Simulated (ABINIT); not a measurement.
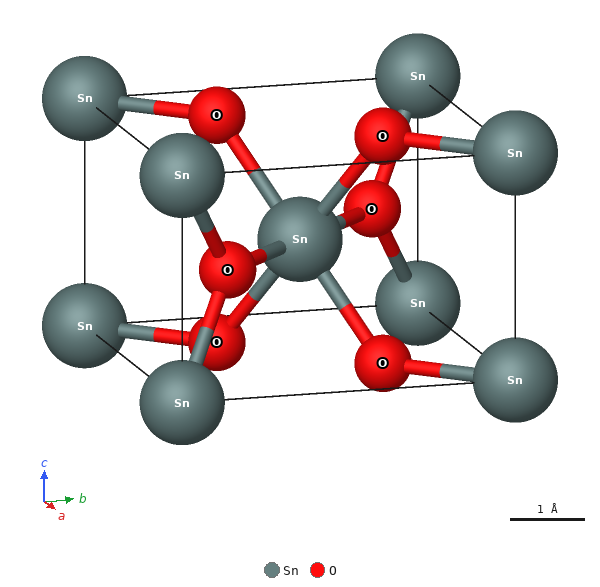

Fig. 1: The input geometry (ball-and-stick view of the cell of the calculation, seen slightly off an axis). An atom can appear more than once, as a periodic image.

**Run report: SnO₂, single-point calculation**

The run: single-point calculation of SnO₂ (P4₂/mnm, 6 atoms in the cell). Method and program: Kohn-Sham DFT of a periodic cell, PBE, PseudoDojo NC SR PBE v0.4.1 standard, no spin polarisation (ABINIT 10.8.3).

The structure derives from an entry of the Crystallography Open Database.

The program's output
```
.Version 10.8.3 of ABINIT
 Symmetries : space group P4_2/m n m (#136); Bravais tP (primitive tetrag.)
================================================================================
 Values of the parameters that define the memory need of the present run
     intxc =       0    ionmov =       0      iscf =       7    lmnmax =       6
     lnmax =       6     mgfft =      48  mpssoang =       3    mqgrid =    3001
     natom =       6  nloc_mem =       1    nspden =       1   nspinor =       1
    nsppol =       1      nsym =      16    n1xccc =    2501    ntypat =       2
    occopt =       3   xclevel =       2
       mpw =        4789          nfft =       82944          nkpt =          24
================================================================================
================================================================================

--------------------------------------------------------------------------------
------------- Echo of variables that govern the present computation ------------
--------------------------------------------------------------------------------
 -outvars: echo values of preprocessed input variables --------
            acell      8.9535223846E+00  8.9535223846E+00  6.0216123002E+00 Bohr
              amu      1.18710000E+02  1.59994000E+01
             ecut      3.50000000E+01 Hartree
           enunit           1
              ixc          11
         kptrlatt        4    0    0      0    4    0      0    0    6
          kptrlen      3.58140895E+01
            natom           6
            nband          32
            ngfft          48      48      36
             nkpt          24
            nstep         100
             nsym          16
           ntypat           2
           occopt           3
           prtden           0
        prtebands           0
           prteig           0
            prtwf           0
          spgroup         136
           tolvrs      1.00000000E-10
           tsmear      1.83746611E-03 Hartree
            typat      1  1  2  2  2  2
           xangst      2.3690000000E+00  2.3690000000E+00  1.5932500000E+00
                       0.0000000000E+00  0.0000000000E+00  0.0000000000E+00
                       3.8240398000E+00  9.1396020000E-01  1.5932500000E+00
                       3.2829602000E+00  3.2829602000E+00  0.0000000000E+00
                       9.1396020000E-01  3.8240398000E+00  1.5932500000E+00
                       1.4550398000E+00  1.4550398000E+00  0.0000000000E+00
            xcart      4.4767611923E+00  4.4767611923E+00  3.0108061501E+00
                       0.0000000000E+00  0.0000000000E+00  0.0000000000E+00
                       7.2263879166E+00  1.7271344680E+00  3.0108061501E+00
                       6.2038956603E+00  6.2038956603E+00  0.0000000000E+00
                       1.7271344680E+00  7.2263879166E+00  3.0108061501E+00
                       2.7496267243E+00  2.7496267243E+00  0.0000000000E+00
             xred      5.0000000000E-01  5.0000000000E-01  5.0000000000E-01
                       0.0000000000E+00  0.0000000000E+00  0.0000000000E+00
                       8.0710000000E-01  1.9290000000E-01  5.0000000000E-01
                       6.9290000000E-01  6.9290000000E-01  0.0000000000E+00
                       1.9290000000E-01  8.0710000000E-01  5.0000000000E-01
                       3.0710000000E-01  3.0710000000E-01  0.0000000000E+00
            znucl       50.00000    8.00000

================================================================================

 chkinp: Checking input parameters for consistency.

================================================================================
== DATASET  1 ==================================================================

--- !DatasetInfo
iteration_state: {dtset: 1, }
dimensions: {natom: 6, nkpt: 24, mband: 32, nsppol: 1, nspinor: 1, nspden: 1, mpw: 4789, }
cutoff_energies: {ecut:  35.0, pawecutdg:  -1.0, }
electrons: {nelect:   5.20000000E+01, charge:   0.00000000E+00, occopt:   3.00000000E+00, tsmear:   1.83746611E-03, }
meta: {optdriver: 0, ionmov: 0, optcell: 0, iscf: 7, paral_kgb: 0, }
...

 Exchange-correlation functional for the present dataset will be:
  GGA: Perdew-Burke-Ernzerhof functional - ixc=11
  J.P.Perdew, K.Burke, M.Ernzerhof, PRL 77, 3865 (1996)

 Real(R)+Recip(G) space primitive vectors, cartesian coordinates (Bohr,Bohr^-1):
 R(1)=  8.9535224  0.0000000  0.0000000  G(1)=  0.1116879  0.0000000  0.0000000
 R(2)=  0.0000000  8.9535224  0.0000000  G(2)=  0.0000000  0.1116879  0.0000000
 R(3)=  0.0000000  0.0000000  6.0216123  G(3)=  0.0000000  0.0000000  0.1660685
 Unit cell volume ucvol=  4.8272594E+02 bohr^3
 Angles (23,13,12)=  9.00000000E+01  9.00000000E+01  9.00000000E+01 degrees

 getcut: wavevector=  0.0000  0.0000  0.0000  ngfft=  48  48  36
         ecut(hartree)=     35.000   => boxcut(ratio)=   2.01302

--- Pseudopotential description ------------------------------------------------
- pspini: atom type   1  psp file is ./Sn.upf
12 -101130 2 -1 1628                          pspcod,pspxc,lmax,lloc,mmax
     nproj     2     2     2

- pspini: atom type   2  psp file is ./O.upf
12 -101130 2 -1 936                           pspcod,pspxc,lmax,lloc,mmax
     nproj     2     2     1

   4.68435495E+03                                ecore*ucvol(ha*bohr**3)
--------------------------------------------------------------------------------

================================================================================

--- !BeginCycle
iteration_state: {dtset: 1, }
solver: {iscf: 7, nstep: 100, nline: 4, wfoptalg: 0, }
tolerances: {tolvrs: 1.00E-10, }
...

     iter   Etot(hartree)      deltaE(h)  residm     vres2
 ETOT  1  -223.13037591839    -2.231E+02 2.053E-01 8.580E+02
 ETOT  2  -223.44828714424    -3.179E-01 2.205E-02 7.196E+02
 ETOT  3  -223.78159488326    -3.333E-01 1.192E-02 1.291E+01
 ETOT  4  -223.78619678199    -4.602E-03 7.339E-02 5.952E-01
 ETOT  5  -223.78635675707    -1.600E-04 6.682E-03 6.125E-02
 ETOT  6  -223.78637608779    -1.933E-05 2.802E-03 9.270E-04
 ETOT  7  -223.78637625478    -1.670E-07 3.450E-04 7.305E-06
 ETOT  8  -223.78637625604    -1.259E-09 4.580E-04 8.465E-07
 ETOT  9  -223.78637625622    -1.856E-10 2.853E-04 8.289E-09
 ETOT 10  -223.78637625623    -4.576E-12 4.224E-04 1.901E-10
 ETOT 11  -223.78637625623     2.359E-12 2.329E-04 1.291E-11

 At SCF step   11       vres2   =  1.29E-11 < tolvrs=  1.00E-10 =>converged.

 Cartesian components of stress tensor (hartree/bohr^3)
  sigma(1 1)= -3.28340909E-04  sigma(3 2)=  0.00000000E+00
  sigma(2 2)= -3.28340909E-04  sigma(3 1)=  0.00000000E+00
  sigma(3 3)= -4.53164009E-04  sigma(2 1)=  0.00000000E+00

--- !ResultsGS
iteration_state: {dtset: 1, }
comment   : Summary of ground state results
lattice_vectors:
- [  8.9535224,   0.0000000,   0.0000000, ]
- [  0.0000000,   8.9535224,   0.0000000, ]
- [  0.0000000,   0.0000000,   6.0216123, ]
lattice_lengths: [   8.95352,    8.95352,    6.02161, ]
lattice_angles: [ 90.000,  90.000,  90.000, ] # degrees, (23, 13, 12)
lattice_volume:   4.8272594E+02
convergence: {deltae:  2.359E-12, res2:  1.291E-11, residm:  2.329E-04, diffor: null, }
etotal    :  -2.23786376E+02
entropy   :   0.00000000E+00
fermie    :   1.96306527E-01
cartesian_stress_tensor: # hartree/bohr^3
- [ -3.28340909E-04,   0.00000000E+00,   0.00000000E+00, ]
- [  0.00000000E+00,  -3.28340909E-04,   0.00000000E+00, ]
- [  0.00000000E+00,   0.00000000E+00,  -4.53164009E-04, ]
pressure_GPa:   1.0884E+01
xred      :
- [  5.0000E-01,   5.0000E-01,   5.0000E-01, Sn]
- [  0.0000E+00,   0.0000E+00,   0.0000E+00, Sn]
- [  8.0710E-01,   1.9290E-01,   5.0000E-01,  O]
- [  6.9290E-01,   6.9290E-01,   0.0000E+00,  O]
- [  1.9290E-01,   8.0710E-01,   5.0000E-01,  O]
- [  3.0710E-01,   3.0710E-01,   0.0000E+00,  O]
cartesian_forces: # hartree/bohr
- [ -0.00000000E+00,  -0.00000000E+00,  -0.00000000E+00, ]
- [ -0.00000000E+00,  -0.00000000E+00,  -0.00000000E+00, ]
- [ -3.87738950E-03,   3.87738950E-03,  -0.00000000E+00, ]
- [  3.87738950E-03,   3.87738950E-03,  -0.00000000E+00, ]
- [  3.87738950E-03,  -3.87738950E-03,  -0.00000000E+00, ]
- [ -3.87738950E-03,  -3.87738950E-03,  -0.00000000E+00, ]
force_length_stats: {min:   0.00000000E+00, max:   5.48345682E-03, mean:   3.65563788E-03, }
...

 Integrated electronic density in atomic spheres:
 ------------------------------------------------
 Atom  Sphere_radius  Integrated_density
    1        2.00000         10.46857568
    2        2.00000         10.46857568
    3        2.00000          6.31488641
    4        2.00000          6.31488641
    5        2.00000          6.31488641
    6        2.00000          6.31488641
================================================================================

 ----iterations are completed or convergence reached----

 Mean square residual over all n,k,spin=   96.456E-08; max=  23.291E-05
 reduced coordinates (array xred) for    6 atoms
       0.500000000000      0.500000000000      0.500000000000
       0.000000000000      0.000000000000      0.000000000000
       0.807100000000      0.192900000000      0.500000000000
       0.692900000000      0.692900000000      0.000000000000
       0.192900000000      0.807100000000      0.500000000000
       0.307100000000      0.307100000000      0.000000000000
 rms dE/dt=  2.3144E-02; max dE/dt=  3.4716E-02; dE/dt below (all hartree)
    1       0.000000000000      0.000000000000      0.000000000000
    2       0.000000000000      0.000000000000      0.000000000000
    3       0.034716293675     -0.034716293675      0.000000000000
    4      -0.034716293675     -0.034716293675      0.000000000000
    5      -0.034716293675      0.034716293675      0.000000000000
    6       0.034716293675      0.034716293675      0.000000000000

 cartesian coordinates (angstrom) at end:
    1      2.36900000000000     2.36900000000000     1.59325000000000
    2      0.00000000000000     0.00000000000000     0.00000000000000
    3      3.82403980000000     0.91396020000000     1.59325000000000
    4      3.28296020000000     3.28296020000000     0.00000000000000
    5      0.91396020000000     3.82403980000000     1.59325000000000
    6      1.45503980000000     1.45503980000000     0.00000000000000

 cartesian forces (hartree/bohr) at end:
    1     -0.00000000000000    -0.00000000000000    -0.00000000000000
    2     -0.00000000000000    -0.00000000000000    -0.00000000000000
    3     -0.00387738949926     0.00387738949926    -0.00000000000000
    4      0.00387738949926     0.00387738949926    -0.00000000000000
    5      0.00387738949926    -0.00387738949926    -0.00000000000000
    6     -0.00387738949926    -0.00387738949926    -0.00000000000000
 frms,max,avg= 2.5849263E-03 3.8773895E-03   0.000E+00  0.000E+00  0.000E+00 h/b

 cartesian forces (eV/Angstrom) at end:
    1     -0.00000000000000    -0.00000000000000    -0.00000000000000
    2     -0.00000000000000    -0.00000000000000    -0.00000000000000
    3     -0.19938338459813     0.19938338459813    -0.00000000000000
    4      0.19938338459813     0.19938338459813    -0.00000000000000
    5      0.19938338459813    -0.19938338459813    -0.00000000000000
    6     -0.19938338459813    -0.19938338459813    -0.00000000000000
 frms,max,avg= 1.3292226E-01 1.9938338E-01   0.000E+00  0.000E+00  0.000E+00 e/A
 length scales=  8.953522384551  8.953522384551  6.021612300205 bohr
              =  4.738000000000  4.738000000000  3.186500000000 angstroms
 Fermi (or HOMO) energy (eV) =   5.34177   Average Vxc (eV)= -11.45486
 Eigenvalues (   eV  ) for nkpt=  24  k points:
 kpt#   1, nband= 32, wtk=  0.01042, kpt=  0.0000  0.0000  0.0000 (reduced coord)
 -16.44928  -15.70812  -15.41736  -15.39583  -15.39583  -15.29370  -15.26177  -15.17462
 -15.16549  -15.16549  -14.20111  -12.34096  -12.34096  -10.57536   -3.40008    0.65392
   0.65392    0.74366    1.61509    2.67486    2.74629    3.45978    3.45978    3.96286
   3.96286    4.70849    5.97282   10.83384   11.09974   11.09974   15.20638   15.34548
 prteigrs : prtvol=0 or 1, do not print more k-points.

--- !EnergyTerms
iteration_state     : {dtset: 1, }
comment             : Components of total free energy in Hartree
kinetic             :  1.40290721391227E+02
hartree             :  4.94378886940281E+01
xc                  : -6.11729405274964E+01
Ewald energy        : -1.53716967537747E+02
psp_core            :  9.70396357830799E+00
local_psp           : -1.52138213071615E+02
non_local_psp       : -5.61908287794517E+01
internal            : -2.23786376252746E+02
'-kT*entropy'       : -3.47926743794246E-09
total_energy        : -2.23786376256225E+02
total_energy_eV     : -6.08953752089657E+03
band_energy         : -1.34596137559228E+01
...

 Cartesian components of stress tensor (hartree/bohr^3)
  sigma(1 1)= -3.28340909E-04  sigma(3 2)=  0.00000000E+00
  sigma(2 2)= -3.28340909E-04  sigma(3 1)=  0.00000000E+00
  sigma(3 3)= -4.53164009E-04  sigma(2 1)=  0.00000000E+00

-Cartesian components of stress tensor (GPa)         [Pressure=  1.0884E+01 GPa]
- sigma(1 1)= -9.66012305E+00  sigma(3 2)=  0.00000000E+00
- sigma(2 2)= -9.66012305E+00  sigma(3 1)=  0.00000000E+00
- sigma(3 3)= -1.33325454E+01  sigma(2 1)=  0.00000000E+00

== END DATASET(S) ==============================================================
================================================================================

 -outvars: echo values of variables after computation  --------
            acell      8.9535223846E+00  8.9535223846E+00  6.0216123002E+00 Bohr
           etotal     -2.2378637626E+02
            fcart     -0.0000000000E+00 -0.0000000000E+00 -0.0000000000E+00
                      -0.0000000000E+00 -0.0000000000E+00 -0.0000000000E+00
                      -3.8773894993E-03  3.8773894993E-03 -0.0000000000E+00
                       3.8773894993E-03  3.8773894993E-03 -0.0000000000E+00
                       3.8773894993E-03 -3.8773894993E-03 -0.0000000000E+00
                      -3.8773894993E-03 -3.8773894993E-03 -0.0000000000E+00
           strten     -3.2834090890E-04 -3.2834090890E-04 -4.5316400886E-04
                       0.0000000000E+00  0.0000000000E+00  0.0000000000E+00
           xangst      2.3690000000E+00  2.3690000000E+00  1.5932500000E+00
                       0.0000000000E+00  0.0000000000E+00  0.0000000000E+00
                       3.8240398000E+00  9.1396020000E-01  1.5932500000E+00
                       3.2829602000E+00  3.2829602000E+00  0.0000000000E+00
                       9.1396020000E-01  3.8240398000E+00  1.5932500000E+00
                       1.4550398000E+00  1.4550398000E+00  0.0000000000E+00
             xred      5.0000000000E-01  5.0000000000E-01  5.0000000000E-01
                       0.0000000000E+00  0.0000000000E+00  0.0000000000E+00
                       8.0710000000E-01  1.9290000000E-01  5.0000000000E-01
                       6.9290000000E-01  6.9290000000E-01  0.0000000000E+00
                       1.9290000000E-01  8.0710000000E-01  5.0000000000E-01
                       3.0710000000E-01  3.0710000000E-01  0.0000000000E+00
 Calculation completed.
```

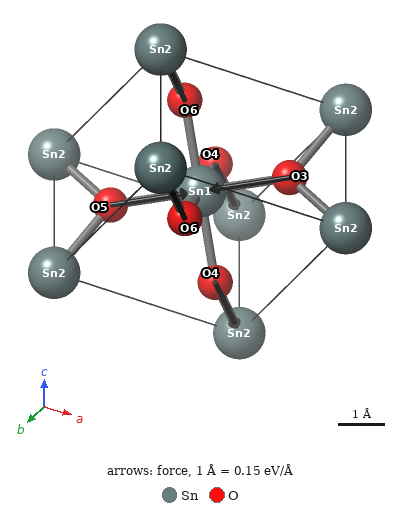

Fig. 2: Forces on the atoms as black arrows (ball-and-stick view of the cell of the calculation, seen at an oblique angle; atoms are numbered from 1 in the order of the input). The largest act on all 4 O atoms (0.28 eV/Å). The geometry is not a stationary point of this energy.

This output came from the following input.

Input
```
# Pseudopotentials
pp_dirpath "./"
pseudos "Sn.upf, O.upf"

# Structure
acell 4.738 4.738 3.1865 Angstrom
rprim
     1.0000000000     0.0000000000     0.0000000000
     0.0000000000     1.0000000000     0.0000000000
     0.0000000000     0.0000000000     1.0000000000
ntypat 2
znucl 50 8
natom 6
typat 1 1 2 2 2 2
xcart
     2.3690000000     2.3690000000     1.5932500000
     0.0000000000     0.0000000000     0.0000000000
     3.8240398000     0.9139602000     1.5932500000
     3.2829602000     3.2829602000     0.0000000000
     0.9139602000     3.8240398000     1.5932500000
     1.4550398000     1.4550398000     0.0000000000 Angstrom

# Plane-wave basis
ecut 35.0

# k points
kptopt 1
ngkpt 4 4 6
nshiftk 1
shiftk 0.0 0.0 0.0

# Exchange and correlation
ixc 11

# Bands and occupations
nband 32
occopt 3
tsmear 0.05 eV

# SCF cycle
nstep 100
tolvrs 1.0e-10

# Output
iomode 3
prtwf 0
prtden 0
prteig 0
prtebands 0
enunit 1
```

Launch command:
```bash
mpirun --bind-to none -np 4 abinit run.abi > log 2>&1
```

Results in brief

```csv
quantity,value
outcome,converged
space group (tolerance 0.01 Å),P4₂/mnm (136)
electrons treated,52
free energy,−6089.5375 eV
Fermi energy,5.342 eV
gap on the k-point mesh,1.26 eV
pressure,10.88 GPa
largest force (length of the vector),0.282 eV/Å
hardware,"4 threads of Intel Xeon @ 2.90GHz (Ice Lake), 128 GiB of memory available, shared host"
wall time,76 s (CPU time 4.7 min)
peak memory,0.32 GiB
```

Remarks

Points of doubt noted for this run: cutoff too low for stress. The cell is under a pressure of 10.9 GPa at this level, so it is not at its volume of zero pressure.
